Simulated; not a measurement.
# Mo$_{11}$WS$_{24}$ (charge −1): geometry relaxation (part 5 of 5)

Mo$_{11}$WS$_{24}$ (defect cell, 36 atoms in the cell, total charge −1); DFT PBE+D3(BJ), scalar-relativistic, plane waves, PAW, spin-polarised; cutoff 420 eV, 2×2×2 k-mesh, Gaussian smearing of 0.01 eV, collinear spins. The structure derives from a Materials Project entry. It belongs to a series of runs on one base structure; here: W on a Mo site (a), charge -1, atoms relaxed at the host's cell.

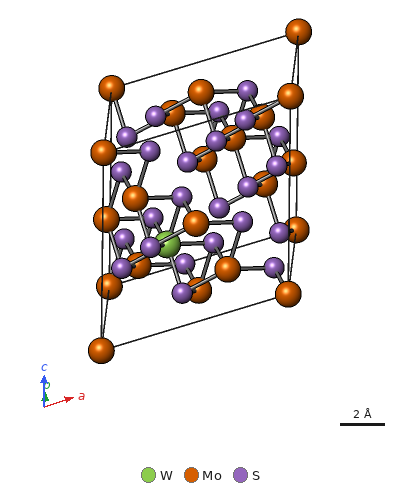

Fig. 1: The geometry at step 4 of the log (ball-and-stick view of the cell of the calculation, seen at an oblique angle).

## Trajectory as extended XYZ, continued
```
36
Lattice="-3.1495 5.4551 -6.6457 6.2990 0.0000 -6.6457 -3.1495 -5.4551 -6.6457" Properties=species:S:1:pos:R:3:forces:R:3 step=3 energy=-86585.08781
W     0.0005    0.0038   -6.6510    0.0001  -0.0013   0.0024
Mo    1.5726   -2.7290   -6.6503   -0.0027  -0.0004  -0.0017
Mo   -1.5798    2.7309   -6.6503   -0.0020   0.0048  -0.0020
Mo   -3.1519    0.0089   -6.6506   -0.0004   0.0002  -0.0030
Mo    3.1531    0.0086   -6.6503    0.0007   0.0032   0.0023
Mo    1.5726    2.7326  -13.2962   -0.0044   0.0044  -0.0002
Mo    1.5815    2.7306   -6.6503   -0.0017   0.0075  -0.0013
Mo   -1.5706   -2.7295   -6.6507   -0.0038   0.0024   0.0033
Mo   -3.1487    0.0014  -13.2959    0.0007  -0.0157  -0.0021
Mo    1.5778   -2.7229  -13.2960    0.0072   0.0056  -0.0026
Mo    0.0005    0.0033   -0.0043    0.0027  -0.0017  -0.0031
Mo    0.0007    0.0037  -13.2961    0.0032   0.0013   0.0012
S    -1.5718   -0.9042   -5.0777   -0.0005  -0.0040   0.0066
S    -3.1486    1.8171  -11.7176   -0.0012   0.0022   0.0038
S     3.1454    1.8249  -11.7183    0.0039  -0.0044   0.0089
S     1.5743   -0.9024  -11.7233   -0.0043   0.0001   0.0035
S     1.5726   -0.9036   -5.0772    0.0044  -0.0037   0.0039
S    -0.0015    1.8193  -11.7229    0.0000  -0.0043   0.0010
S     0.0003    1.8191   -5.0771    0.0020   0.0009   0.0037
S     3.1522   -3.6360  -11.7233   -0.0033  -0.0004   0.0026
S    -4.7265   -0.9059  -11.7231   -0.0008   0.0040   0.0021
S     0.0049   -3.6310  -11.7175    0.0023  -0.0006   0.0018
S     1.5768    4.5517  -11.7226    0.0013   0.0043  -0.0021
S    -1.5704   -0.9062  -11.7231    0.0005   0.0022   0.0021
S     4.7263   -0.9022   -8.2235    0.0022   0.0005  -0.0001
S    -3.1534    1.8248   -8.2284    0.0015  -0.0035  -0.0089
S     3.1543    1.8242   -8.2287    0.0018   0.0006  -0.0031
S     1.5733   -0.9044   -8.2238    0.0000  -0.0016  -0.0052
S    -1.5776    4.5489   -8.2231   -0.0008   0.0038  -0.0015
S     0.0010    1.8197   -8.2241   -0.0002  -0.0004  -0.0034
S    -3.1464   -3.6366   -8.2233   -0.0033   0.0004  -0.0017
S    -0.0011    1.8195  -14.8694    0.0014  -0.0041   0.0015
S     1.5738   -0.9029  -14.8692   -0.0020  -0.0028   0.0006
S     0.0013   -3.6381   -8.2289   -0.0010   0.0002  -0.0032
S    -1.5706   -0.9054  -14.8688   -0.0036  -0.0009  -0.0016
S    -1.5723   -0.9045   -8.2240    0.0004   0.0013  -0.0047
36
Lattice="-3.1495 5.4551 -6.6457 6.2990 0.0000 -6.6457 -3.1495 -5.4551 -6.6457" Properties=species:S:1:pos:R:3:forces:R:3 step=4 energy=-86585.08781
W     0.0005    0.0038   -6.6510    0.0000  -0.0013   0.0025
Mo    1.5726   -2.7290   -6.6503   -0.0029  -0.0002  -0.0017
Mo   -1.5798    2.7309   -6.6503   -0.0019   0.0046  -0.0020
Mo   -3.1519    0.0089   -6.6506   -0.0001   0.0003  -0.0030
Mo    3.1531    0.0086   -6.6503    0.0004   0.0032   0.0023
Mo    1.5726    2.7326  -13.2962   -0.0044   0.0044  -0.0002
Mo    1.5815    2.7306   -6.6503   -0.0019   0.0072  -0.0013
Mo   -1.5706   -2.7295   -6.6507   -0.0036   0.0026   0.0033
Mo   -3.1487    0.0014  -13.2959    0.0007  -0.0157  -0.0021
Mo    1.5778   -2.7229  -13.2960    0.0072   0.0056  -0.0026
Mo    0.0005    0.0033   -0.0043    0.0027  -0.0017  -0.0031
Mo    0.0007    0.0037  -13.2961    0.0031   0.0013   0.0012
S    -1.5718   -0.9042   -5.0777   -0.0003  -0.0038   0.0063
S    -3.1486    1.8171  -11.7176   -0.0012   0.0021   0.0038
S     3.1454    1.8249  -11.7183    0.0039  -0.0043   0.0089
S     1.5743   -0.9024  -11.7233   -0.0043   0.0000   0.0036
S     1.5726   -0.9036   -5.0772    0.0041  -0.0036   0.0037
S    -0.0015    1.8193  -11.7229    0.0000  -0.0042   0.0011
S     0.0003    1.8191   -5.0771    0.0020   0.0006   0.0035
S     3.1522   -3.6360  -11.7233   -0.0033  -0.0003   0.0027
S    -4.7265   -0.9059  -11.7231   -0.0008   0.0040   0.0022
S     0.0049   -3.6310  -11.7175    0.0023  -0.0006   0.0018
S     1.5768    4.5517  -11.7226    0.0013   0.0043  -0.0020
S    -1.5704   -0.9062  -11.7231    0.0004   0.0022   0.0021
S     4.7263   -0.9022   -8.2235    0.0022   0.0004  -0.0002
S    -3.1534    1.8248   -8.2284    0.0015  -0.0035  -0.0089
S     3.1543    1.8242   -8.2287    0.0018   0.0007  -0.0031
S     1.5733   -0.9044   -8.2238   -0.0003  -0.0014  -0.0050
S    -1.5776    4.5489   -8.2231   -0.0007   0.0038  -0.0016
S     0.0010    1.8197   -8.2241   -0.0002  -0.0008  -0.0032
S    -3.1464   -3.6366   -8.2233   -0.0033   0.0004  -0.0017
S    -0.0011    1.8195  -14.8694    0.0015  -0.0041   0.0015
S     1.5738   -0.9029  -14.8692   -0.0019  -0.0028   0.0006
S     0.0013   -3.6381   -8.2289   -0.0010   0.0001  -0.0032
S    -1.5706   -0.9054  -14.8688   -0.0036  -0.0009  -0.0017
S    -1.5723   -0.9045   -8.2240    0.0006   0.0014  -0.0044
```

## Results in brief

| quantity | value |
| --- | --- |
| outcome | converged |
| electrons treated | 313 |
| free energy | −86585.0878 eV |
| Fermi energy | 10.972 eV |
| gap on the k-point mesh | none (metallic) |
| net moment of the cell | 0.00 μB |
| integrated absolute moment | 0.00 μB |
| final volume | 685.07 Å³ |
| largest force (length of the vector) at the end | 0.016 eV/Å |
| hardware | 4 threads of Intel Xeon @ 3.00GHz (Skylake/Cascade Lake), 12 GiB of memory available, shared host |
| wall time | 2.8 min (CPU time 11 min) |
| peak memory | 3 GiB |

## Notes

The program warns: some starting moments were not kept. The cell is charged and computed with a neutralising background, so its energy and pressure depend on the cell and aren't those of a real crystal. Spin–orbit coupling is left out, which matters for W.
